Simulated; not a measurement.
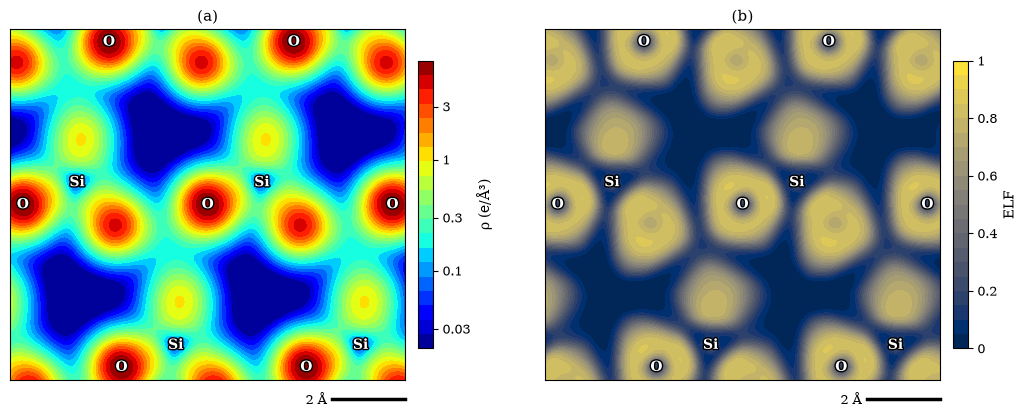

The picture shows: SiO2. (a) valence electron density; (b) electron localisation function on the (111) plane of the conventional cell.

Space group Fdd2; changed on purpose from its base cell (strain -0.0600 x Voigt [0, 0, 0, 0, 0, 1], atoms carried along); not relaxed (largest force 1.1 eV/Å).

Method: DFT PBE, scalar-relativistic, plane waves, PAW.

In a PAW calculation such maps are meaningful between the atoms, not at the nuclei.

Q: Describe what can be read from this map.

A: The section cuts through Si and O sites. Atoms just off the plane (Si, 0.9 Å away and O, 0.4 Å away) can leave unmarked features too. Si–O (1.60 Å): the density is about 1.3 e/Å³ at the midpoint; the ELF peaks at about 0.85 between the atoms, as expected for a polar covalent bond. Between the atoms the lowest density in this plane is 0.003 e/Å³. The ELF also peaks beside O, away from the bonds: lone-pair regions.

Run time: the PBE single point behind this (6 atoms in its input) needed 9.8 s of wall time on one thread of Arm Neoverse V2, with a peak memory of 0.34 GiB. The host was shared with other jobs. The program was a development build.
